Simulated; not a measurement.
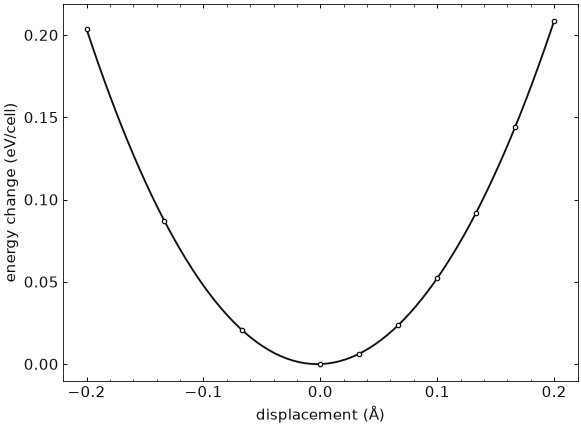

Plotted: energy change against displacement for ZnO, space group P6_3mc (No. 186).

Structure:
```
CELL_PARAMETERS angstrom
3.24940 0.00000 0.00000
-1.62470 2.81406 0.00000
0.00000 0.00000 5.20380
ATOMIC_POSITIONS crystal
Zn 0.33333 0.66667 0.00000
Zn 0.66667 0.33333 0.50000
O 0.33333 0.66667 0.38210
O 0.66667 0.33333 0.88210
```

Calculation: one atom of a crystal moved along a line, all else fixed, by plane-wave density functional theory with PAW datasets, free energies less that of the undisturbed cell, pressure positive in compression; scalar-relativistic. Level: PBE, no spin polarisation.

wave cutoff 420 eV; k mesh 12×12×6; occupations Gaussian; smearing width 0.05 eV; k shift (0, 0, 0) (mesh steps); start as given; moved atom 1; direction (−0.5065, −0.2924, −0.8111) (Cartesian unit vector).

From this curve and the settings, what does the calculation give for the force along the direction (sum over moved atoms), pressure and gap on the k mesh at the same points?

The force along the direction (sum over moved atoms) falls from 2.16 eV/Å at displacement −0.2000 Å to −2.13 eV/Å at 0.2000 Å, and changes sign near −0.003 Å. The pressure goes from 6.639 GPa at displacement −0.2000 Å to 6.718 GPa at 0.2000 Å, not monotonically, with a low of 4.944 GPa at 0.0000 Å. The gap on the k mesh stays open and runs from 0.740 eV at displacement −0.2000 Å to 0.762 eV at 0.2000 Å, with its largest value, 0.804 eV, at 0.0000 Å.

| displacement (Å) | force along the direction (sum over moved atoms) (eV/Å) | pressure (GPa) | gap on the k mesh (eV) |
| --- | --- | --- | --- |
| −0.2000 | 2.16 | 6.639 | 0.740 |
| −0.1333 | 1.36 | 5.690 | 0.771 |
| −0.0667 | 0.64 | 5.130 | 0.793 |
| 0.0000 | −0.03 | 4.944 | 0.804 |
| 0.0333 | −0.35 | 4.992 | 0.800 |
| 0.0667 | −0.69 | 5.135 | 0.795 |
| 0.1000 | −1.03 | 5.376 | 0.788 |
| 0.1333 | −1.38 | 5.717 | 0.780 |
| 0.1667 | −1.74 | 6.163 | 0.772 |
| 0.2000 | −2.13 | 6.718 | 0.762 |

Caveats: reference crystal is not relaxed.

Timing: 10 of the runs behind this (PBE single point; inputs of 4 atoms) needed 5.4 to 9.7 s of wall time each (median 5.9 s), on 1 to 2 threads of AMD EPYC 7R43 (Zen 3) or Intel Xeon 6975P-C (Granite Rapids). Launch command of the longest: `dft run input.yaml --threads 1 --pin off --max-ram 2560MiB --backend cpu --events-out ev --progress --plain --runs-dir out`. The hosts were shared with other jobs. The program was a development build.
